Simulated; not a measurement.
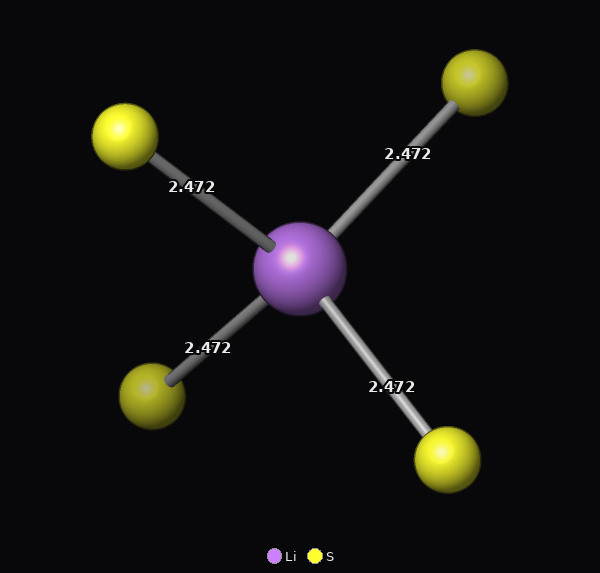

The surroundings of site Li1 (at 0.250, 0.750, 0.750) in Li₂S (Fm-3m), with bond lengths in Å.

Source of the atomic positions: coordinates from a relaxation with the program, DFT PBE, scalar-relativistic, plane waves, PAW.

```yaml
crystal:
  lattice:
    - [5.70800, 0.00000, 0.00000]
    - [0.00000, 5.70800, 0.00000]
    - [0.00000, 0.00000, 5.70800]
  atoms:
    - { symbol: Li, position: [0.25000, 0.75000, 0.75000] }
    - { symbol: Li, position: [0.25000, 0.25000, 0.75000] }
    - { symbol: S, position: [0.00000, 0.00000, 0.00000] }
    - { symbol: Li, position: [0.25000, 0.25000, 0.25000] }
    - { symbol: Li, position: [0.25000, 0.75000, 0.25000] }
    - { symbol: S, position: [0.00000, 0.50000, 0.50000] }
    - { symbol: Li, position: [0.75000, 0.75000, 0.25000] }
    - { symbol: Li, position: [0.75000, 0.25000, 0.25000] }
    - { symbol: S, position: [0.50000, 0.00000, 0.50000] }
    - { symbol: Li, position: [0.75000, 0.25000, 0.75000] }
    - { symbol: Li, position: [0.75000, 0.75000, 0.75000] }
    - { symbol: S, position: [0.50000, 0.50000, 0.00000] }
```

Bond valence s = exp((R0 − d)/b), R0 fitted to published crystal structures with b = 0.37 Å; R0 in Å: Li+–S 1.950.

Question: Calculate the bond-valence sum of Li1 from the bonds drawn.

Answer: 4 × 0.244 = 0.98 v.u., against a formal valence of 1: a close match.

Question: And over the whole structure?

Answer:
```tsv
site	x, y, z	formal valence	bond-valence sum	difference
Li1	0.250, 0.750, 0.750	+1	0.98	-0.02
S1	0.000, 0.000, 0.000	−2	1.97	-0.03
```

These sums include all anions within 5 Å. The global instability index (root mean square of the differences over all atoms) is 0.02 v.u.: little strain. Cells relaxed with PBE tend to have slightly long bonds, which would lower such sums; a cell held at other lengths needn't follow.

Run time: a run of the PBE cell relaxation behind this (3 atoms in its input) took 1.1 s of wall time on 2 threads of Intel Xeon Platinum 8488C (Sapphire Rapids), with a peak memory of 0.34 GiB. Command: `dft run input.yaml --threads 2 --pin off --max-ram 5120MiB --backend cpu --events-out ev --progress --plain --runs-dir out`. The host was shared, so the time is rough. The program was a development build.
